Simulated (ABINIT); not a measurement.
**CSO: phonon calculation (part 1 of 4)**

CSO (R3m, 3 atoms in the cell), computed with Kohn-Sham DFT of a periodic cell, LDA, PseudoDojo NC SR LDA v0.4.1 standard, no spin polarisation (ABINIT 10.8.3).

The structure derives from a Materials Project entry.

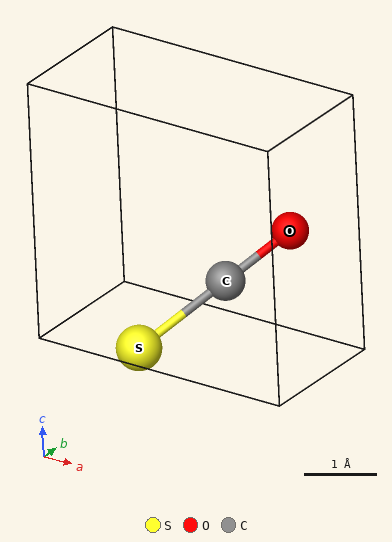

*The input geometry (ball-and-stick view of the cell of the calculation, seen slightly off an axis). An atom can appear more than once, as a periodic image.*

Key numbers:

```csv
quantity,value
outcome,converged
space group (tolerance 0.01 Å),R3m (160)
electrons treated,16
free energy,−913.0789 eV
Fermi energy,−0.841 eV
pressure,0.00 GPa
largest force (length of the vector),0.001 eV/Å
"ε∞ (xx, yy, zz)","3.30, 2.45, 3.15"
Born charges (mean of the diagonal),C3 (1.38 e); O2 (−1.11 e); S1 (−0.27 e)
hardware,"4 threads of Arm Neoverse V2, 24 GiB of memory available, shared host"
wall time,6.5 min (CPU time 26 min)
peak memory,0.56 GiB
```

The input:
```
ndtset 3

pp_dirpath "./"
pseudos "S.upf, O.upf, C.upf"

acell 7.2226278213 7.2226278213 7.2239358677
rprim
     0.6566267317    -0.7541697585     0.0083252992
     0.6566267317     0.7541697585     0.0083252992
    -0.2217574788     0.0000000000     0.9751018514
ntypat 3
znucl 16 8 6
natom 3
typat 1 2 3
chkprim 0
chksymtnons 0
tolsym 1.0e-6
xred
   0.3060381700   0.3060381700   0.9752066500
   0.7880115000   0.7880115000   0.4571545300
   0.5817613300   0.5817613300   0.2509178200

ecut 42.0
ecutsm 0.5

ngkpt 6 6 6
nshiftk 1
shiftk 0.0 0.0 0.0

ixc 7

nband 8
occopt 1

nstep 80
diemac 6.0

prteig 0
prtebands 0
prtwf 0
prtden 0
prtpot 0

kptopt1 1
tolvrs1 1.0e-15
prtwf1 1

iscf2 -3
rfelfd2 2
rfdir2 1 1 1
getwfk2 1
kptopt2 2
nqpt2 1
qpt2 0.0 0.0 0.0
tolwfr2 1.0e-18
prtwf2 1

rfelfd3 3
rfphon3 1
rfatpol3 1 3
rfdir3 1 1 1
getwfk3 1
getddk3 2
kptopt3 2
nqpt3 1
qpt3 0.0 0.0 0.0
tolvrs3 1.0e-8
```

File mrgddb.in:
```
merged_DDB
CSO
2
runo_DS1_DDB
runo_DS3_DDB
```

File anaddb.abi:
```
ddb_filepath "merged_DDB"
output_file "anaddb.abo"
outdata_prefix "ana"
asr 1
chneut 1
dipdip 1
dieflag 1
enunit 0
nfreq 1
frmin 0.0
frmax 0.0
eivec 1
nph1l 1
qph1l 0.0 0.0 0.0 1.0
nph2l 3
qph2l
  1.0 0.0 0.0 0.0
  0.0 1.0 0.0 0.0
  0.0 0.0 1.0 0.0
```

Launch command:
```bash
mpirun --bind-to none -np 4 abinit run.abi > log 2>&1
mrgddb < mrgddb.in > mrgddb.log 2>&1
anaddb anaddb.abi > anaddb.log 2>&1
```

Log:
```
.Version 10.8.3 of ABINIT
 DATASET    1 : space group Cm (#  8); Bravais mC (1-face-center monocl.)
================================================================================
 Values of the parameters that define the memory need for DATASET  1.
     intxc =       0    ionmov =       0      iscf =       7    lmnmax =       6
     lnmax =       6     mgfft =      45  mpssoang =       3    mqgrid =    3001
     natom =       3  nloc_mem =       1    nspden =       1   nspinor =       1
    nsppol =       1      nsym =       2    n1xccc =    2501    ntypat =       3
    occopt =       1   xclevel =       1
       mpw =        4772          nfft =       91125          nkpt =          68
================================================================================
================================================================================

 DATASET    2 : space group Cm (#  8); Bravais mC (1-face-center monocl.)
================================================================================
 Values of the parameters that define the memory need for DATASET  2 (RF).
     intxc =       0      iscf =      -3    lmnmax =       6     lnmax =       6
     mgfft =      45  mpssoang =       3    mqgrid =    3001     natom =       3
  nloc_mem =       1    nspden =       1   nspinor =       1    nsppol =       1
      nsym =       2    n1xccc =    2501    ntypat =       3    occopt =       1
   xclevel =       1
      nfft =       91125          nkpt =         112
================================================================================
================================================================================

 DATASET    3 : space group Cm (#  8); Bravais mC (1-face-center monocl.)
================================================================================
 Values of the parameters that define the memory need for DATASET  3 (RF).
     intxc =       0      iscf =       7    lmnmax =       6     lnmax =       6
     mgfft =      45  mpssoang =       3    mqgrid =    3001     natom =       3
  nloc_mem =       1    nspden =       1   nspinor =       1    nsppol =       1
      nsym =       2    n1xccc =    2501    ntypat =       3    occopt =       1
   xclevel =       1
      nfft =       91125          nkpt =         112
================================================================================
================================================================================

--------------------------------------------------------------------------------
------------- Echo of variables that govern the present computation ------------
--------------------------------------------------------------------------------
 -outvars: echo values of preprocessed input variables --------
            acell      7.2226278213E+00  7.2226278213E+00  7.2239358677E+00 Bohr
              amu      3.20660000E+01  1.59994000E+01  1.20110000E+01
          chkprim           0
      chksymtnons           0
           diemac      6.00000000E+00
             ecut      4.20000000E+01 Hartree
           ecutsm      5.00000000E-01 Hartree
           getddk1          0
           getddk2          0
           getddk3          2
           getwfk1          0
           getwfk2          1
           getwfk3          1
             iscf1          7
             iscf2         -3
             iscf3          7
                       outvar_i_n : Printing only first  50 k-points.
              ixc           7
           jdtset        1    2    3
                       outvar_i_n : Printing only first  50 k-points.
           kptopt1          1
           kptopt2          2
           kptopt3          2
         kptrlatt        6    0    0      0    6    0      0    0    6
          kptrlen      4.33357669E+01
            natom           3
            nband1          8
            nband2          8
            nband3          8
           ndtset           3
            ngfft          45      45      45
             nkpt1         68
             nkpt2        112
             nkpt3        112
             nqpt1          0
             nqpt2          1
             nqpt3          1
            nstep          80
             nsym           2
           ntypat           3
        optdriver1          0
        optdriver2          1
        optdriver3          1
           prtden           0
        prtebands           0
           prteig           0
            prtwf1          1
            prtwf2          1
            prtwf3          0
           rfelfd1          0
           rfelfd2          2
           rfelfd3          3
           rfphon1          0
           rfphon2          0
           rfphon3          1
            rprim      6.5662673170E-01 -7.5416975850E-01  8.3252992000E-03
                       6.5662673170E-01  7.5416975850E-01  8.3252992000E-03
                      -2.2175747880E-01  0.0000000000E+00  9.7510185140E-01
          spgroup           8
           tolsym      1.00000000E-06
           tolvrs1     1.00000000E-15
           tolvrs2     0.00000000E+00
           tolvrs3     1.00000000E-08
           tolwfr1     0.00000000E+00
           tolwfr2     1.00000000E-18
           tolwfr3     0.00000000E+00
            typat      1  2  3
                       outvars : Printing only first  50 k-points.
           xangst      7.0939982810E-01 -4.7779139787E-17  3.6546203444E+00
                       3.5677424361E+00  1.5194939423E-16  1.7542209189E+00
                       2.7073380688E+00 -7.0927593509E-17  9.7233494258E-01
            xcart      1.3405713889E+00 -9.0289488728E-17  6.9062315451E+00
                       6.7420560920E+00  2.8714274009E-16  3.3149971012E+00
                       5.1161274802E+00 -1.3403372650E-16  1.8374467441E+00
             xred      3.0603817000E-01  3.0603817000E-01  9.7520665000E-01
                       7.8801150000E-01  7.8801150000E-01  4.5715453000E-01
                       5.8176133000E-01  5.8176133000E-01  2.5091782000E-01
            znucl       16.00000    8.00000    6.00000

================================================================================

 chkinp: Checking input parameters for consistency, jdtset=   1.

 chkinp: Checking input parameters for consistency, jdtset=   2.

 chkinp: Checking input parameters for consistency, jdtset=   3.

================================================================================
== DATASET  1 ==================================================================

--- !DatasetInfo
iteration_state: {dtset: 1, }
dimensions: {natom: 3, nkpt: 68, mband: 8, nsppol: 1, nspinor: 1, nspden: 1, mpw: 4772, }
cutoff_energies: {ecut:  42.0, pawecutdg:  -1.0, }
electrons: {nelect:   1.60000000E+01, charge:   0.00000000E+00, occopt:   1.00000000E+00, tsmear:   1.00000000E-02, }
meta: {optdriver: 0, ionmov: 0, optcell: 0, iscf: 7, paral_kgb: 0, }
...

 Exchange-correlation functional for the present dataset will be:
  LDA: Perdew-Wang 92 LSD fit to Ceperley-Alder data - ixc=7
  J.P.Perdew and Y.Wang, PRB 45, 13244 (1992)

 Real(R)+Recip(G) space primitive vectors, cartesian coordinates (Bohr,Bohr^-1):
 R(1)=  4.7425705 -5.4470875  0.0601305  G(1)=  0.1051249 -0.0917922  0.0239075
 R(2)=  4.7425705  5.4470875  0.0601305  G(2)=  0.1051249  0.0917922  0.0239075
 R(3)= -1.6019618  0.0000000  7.0440732  G(3)= -0.0017948  0.0000000  0.1415552
 Unit cell volume ucvol=  3.6499126E+02 bohr^3
 Angles (23,13,12)=  9.79028534E+01  9.79028534E+01  9.79057558E+01 degrees

 getcut: wavevector=  0.0000  0.0000  0.0000  ngfft=  45  45  45
         ecut(hartree)=     42.000   => boxcut(ratio)=   2.08780

--- Pseudopotential description ------------------------------------------------
- pspini: atom type   1  psp file is ./S.upf
  16.00000   6.00000  180309                  znucl, zion, pspdat
12 -1012 2 -1 1132                            pspcod,pspxc,lmax,lloc,mmax
     nproj     2     2     2

- pspini: atom type   2  psp file is ./O.upf
   8.00000   6.00000  201201                  znucl, zion, pspdat
12 -1012 2 -1 926                             pspcod,pspxc,lmax,lloc,mmax
     nproj     2     2     1

- pspini: atom type   3  psp file is ./C.upf
   6.00000   4.00000  180309                  znucl, zion, pspdat
12 -1012 1 -1 1234                            pspcod,pspxc,lmax,lloc,mmax
     nproj     2     2     0

   3.08369380E+02                                ecore*ucvol(ha*bohr**3)
--------------------------------------------------------------------------------

================================================================================

--- !BeginCycle
iteration_state: {dtset: 1, }
solver: {iscf: 7, nstep: 80, nline: 4, wfoptalg: 0, }
tolerances: {tolvrs: 1.00E-15, }
...

     iter   Etot(hartree)      deltaE(h)  residm     vres2
 ETOT  1  -33.422220612567    -3.342E+01 1.571E-01 1.846E+02
 ETOT  2  -33.542622089185    -1.204E-01 5.294E-03 9.667E+01
 ETOT  3  -33.552500727153    -9.879E-03 5.779E-04 9.242E+00
 ETOT  4  -33.554028692664    -1.528E-03 1.002E-04 5.624E+00
 ETOT  5  -33.554448909603    -4.202E-04 5.479E-05 3.959E+00
 ETOT  6  -33.555025008584    -5.761E-04 1.284E-05 2.096E-02
 ETOT  7  -33.555030357705    -5.349E-06 7.063E-07 4.013E-03
 ETOT  8  -33.555030806895    -4.492E-07 1.048E-08 6.641E-04
 ETOT  9  -33.555030894587    -8.769E-08 2.874E-09 2.918E-05
 ETOT 10  -33.555030898641    -4.054E-09 1.252E-10 9.503E-07
 ETOT 11  -33.555030898825    -1.845E-10 1.165E-11 6.218E-08
 ETOT 12  -33.555030898833    -8.072E-12 3.153E-13 3.319E-09
 ETOT 13  -33.555030898833    -7.105E-15 5.369E-14 1.943E-09
 ETOT 14  -33.555030898833     1.776E-13 6.871E-15 2.079E-11
 ETOT 15  -33.555030898833    -2.913E-13 6.092E-16 4.988E-12
 ETOT 16  -33.555030898835    -1.023E-12 1.460E-17 4.657E-13
 ETOT 17  -33.555030898834     9.450E-13 3.589E-18 4.488E-14
 ETOT 18  -33.555030898834    -1.918E-13 1.099E-19 3.609E-15
 ETOT 19  -33.555030898834    -2.700E-13 2.323E-20 6.004E-16

 At SCF step   19       vres2   =  6.00E-16 < tolvrs=  1.00E-15 =>converged.

 Cartesian components of stress tensor (hartree/bohr^3)
  sigma(1 1)= -9.50882160E-09  sigma(3 2)=  0.00000000E+00
  sigma(2 2)= -2.76914245E-08  sigma(3 1)=  1.69894196E-08
  sigma(3 3)=  2.46545749E-08  sigma(2 1)=  0.00000000E+00

--- !ResultsGS
iteration_state: {dtset: 1, }
comment   : Summary of ground state results
lattice_vectors:
- [  4.7425705,  -5.4470875,   0.0601305, ]
- [  4.7425705,   5.4470875,   0.0601305, ]
- [ -1.6019618,   0.0000000,   7.0440732, ]
lattice_lengths: [   7.22263,    7.22263,    7.22394, ]
lattice_angles: [ 97.903,  97.903,  97.906, ] # degrees, (23, 13, 12)
lattice_volume:   3.6499126E+02
convergence: {deltae: -2.700E-13, res2:  6.004E-16, residm:  2.323E-20, diffor: null, }
etotal    :  -3.35550309E+01
entropy   :   0.00000000E+00
fermie    :  -3.09154512E-02
cartesian_stress_tensor: # hartree/bohr^3
- [ -9.50882160E-09,   0.00000000E+00,   1.69894196E-08, ]
- [  0.00000000E+00,  -2.76914245E-08,   0.00000000E+00, ]
- [  1.69894196E-08,   0.00000000E+00,   2.46545749E-08, ]
pressure_GPa:   1.2304E-04
xred      :
- [  3.0604E-01,   3.0604E-01,   9.7521E-01,  S]
- [  7.8801E-01,   7.8801E-01,   4.5715E-01,  O]
- [  5.8176E-01,   5.8176E-01,   2.5092E-01,  C]
cartesian_forces: # hartree/bohr
- [ -6.24092137E-06,  -6.04232568E-23,  -6.36205630E-06, ]
- [ -8.10628946E-06,   1.65219594E-22,  -6.08862481E-06, ]
- [  1.43472108E-05,  -1.04796337E-22,   1.24506811E-05, ]
force_length_stats: {min:   8.91206261E-06, max:   1.89963659E-05, mean:   1.26822125E-05, }
...

 Integrated electronic density in atomic spheres:
 ------------------------------------------------
 Atom  Sphere_radius  Integrated_density
    1        2.00000          4.04652282
    2        2.00000          6.54514922
    3        2.00000          5.13889647
================================================================================

 ----iterations are completed or convergence reached----

 Mean square residual over all n,k,spin=   91.576E-22; max=  23.226E-21
 reduced coordinates (array xred) for    3 atoms
       0.306038170000      0.306038170000      0.975206650000
       0.788011500000      0.788011500000      0.457154530000
       0.581761330000      0.581761330000      0.250917820000
 rms dE/dt=  4.7808E-05; max dE/dt=  3.8486E-05; dE/dt below (all hartree)
    1       0.000029656293      0.000029656293      0.000034963348
    2       0.000038486491      0.000038486491      0.000030049028
    3      -0.000069115595     -0.000069115595     -0.000064573551

 cartesian coordinates (angstrom) at end:
    1      0.70939982810011    -0.00000000000000     3.65462034442790
    2      3.56774243608849     0.00000000000000     1.75422091894863
    3      2.70733806877911    -0.00000000000000     0.97233494258151

 cartesian forces (hartree/bohr) at end:
    1     -0.00000624092137    -0.00000000000000    -0.00000636205630
    2     -0.00000810628946     0.00000000000000    -0.00000608862481
    3      0.00001434721083    -0.00000000000000     0.00001245068112
 frms,max,avg= 7.7679545E-06 1.4347211E-05   6.844E-08  0.000E+00 -5.201E-09 h/b

 cartesian forces (eV/Angstrom) at end:
    1     -0.00032092107988    -0.00000000000000    -0.00032715008880
    2     -0.00041684216412     0.00000000000000    -0.00031308967629
    3      0.00073776324400    -0.00000000000000     0.00064023976509
 frms,max,avg= 3.9944428E-04 7.3776324E-04   3.519E-06  0.000E+00 -2.674E-07 e/A
 length scales=  7.222627821300  7.222627821300  7.223935867700 bohr
              =  3.822050043273  3.822050043273  3.822742231618 angstroms
 Fermi (or HOMO) energy (hartree) =  -0.03092   Average Vxc (hartree)=  -0.32550
 Eigenvalues (hartree) for nkpt=  68  k points:
 kpt#   1, nband=  8, wtk=  0.00463, kpt=  0.0000  0.0000  0.0000 (reduced coord)
  -0.81897   -0.53376   -0.28691   -0.19324   -0.19323   -0.17685   -0.04331   -0.04328
 prteigrs : prtvol=0 or 1, do not print more k-points.

--- !EnergyTerms
iteration_state     : {dtset: 1, }
comment             : Components of total free energy in Hartree
kinetic             :  1.88629692767011E+01
hartree             :  1.03369389901244E+01
xc                  : -9.26806934001652E+00
Ewald energy        : -1.99450453799097E+01
psp_core            :  8.44867855372236E-01
local_psp           : -3.30131644480999E+01
non_local_psp       : -1.37352785300564E+00
total_energy        : -3.35550308988340E+01
total_energy_eV     : -9.13078906283999E+02
band_energy         : -4.68213458767778E+00
...

 Cartesian components of stress tensor (hartree/bohr^3)
  sigma(1 1)= -9.50882160E-09  sigma(3 2)=  0.00000000E+00
  sigma(2 2)= -2.76914245E-08  sigma(3 1)=  1.69894196E-08
  sigma(3 3)=  2.46545749E-08  sigma(2 1)=  0.00000000E+00

-Cartesian components of stress tensor (GPa)         [Pressure=  1.2304E-04 GPa]
- sigma(1 1)= -2.79759190E-04  sigma(3 2)=  0.00000000E+00
- sigma(2 2)= -8.14709838E-04  sigma(3 1)=  4.99845983E-04
- sigma(3 3)=  7.25362636E-04  sigma(2 1)=  0.00000000E+00

================================================================================
== DATASET  2 ==================================================================

--- !DatasetInfo
iteration_state: {dtset: 2, }
dimensions: {natom: 3, nkpt: 112, mband: 8, nsppol: 1, nspinor: 1, nspden: 1, mpw: 4772, }
cutoff_energies: {ecut:  42.0, pawecutdg:  -1.0, }
electrons: {nelect:   1.60000000E+01, charge:   0.00000000E+00, occopt:   1.00000000E+00, tsmear:   1.00000000E-02, }
meta: {optdriver: 1, rfelfd: 2, }
...

 mkfilename : getwfk/=0, take file _WFK from output of DATASET   1.

 Exchange-correlation functional for the present dataset will be:
  LDA: Perdew-Wang 92 LSD fit to Ceperley-Alder data - ixc=7
  J.P.Perdew and Y.Wang, PRB 45, 13244 (1992)
```
